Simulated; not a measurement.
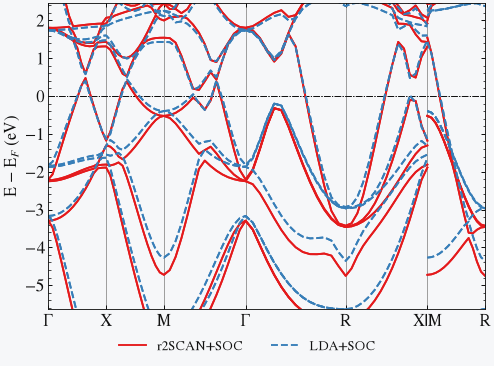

Band structures of ScGa3, space group Pm-3m (No. 221), 4 atoms in the cell (cubic a = 4.095 Å), by two methods on the same cell. Each is counted from its own Fermi level.

### What changes from one method to the other?

Both give a metal. Levels within 1 eV of the Fermi level in either run differ by 0.10 eV on average and by 0.21 eV at most (between M and Γ). Filled levels 1 to 5 eV under it lie 0.31 eV higher on average in LDA+SOC than in r2SCAN+SOC.

Settings. r2SCAN+SOC: built-in PAW, spin-orbit coupling, no magnetisation, 5×5×5 k mesh, 500 eV cutoff, Fermi-Dirac smearing of 0.05 eV. LDA+SOC: built-in PAW, spin-orbit coupling, no magnetisation, 5×5×5 k mesh, 420 eV cutoff, Fermi-Dirac smearing of 0.05 eV.

Bands are joined in order of energy. The cell is at −2 GPa in r2SCAN+SOC and −6 GPa in LDA+SOC. The PAW data sets were made with another functional. The k mesh is thin for a metal, so its Fermi level is uncertain.

Time and hardware: of two timed runs behind this (inputs of 4 atoms), the shorter needed 21 s of wall time and the longer 2.2 min, on 1 to 2 threads of Intel Xeon 6975P-C (Granite Rapids) or Intel Xeon at 2.3 GHz. The hosts were shared, and the program was a development build.
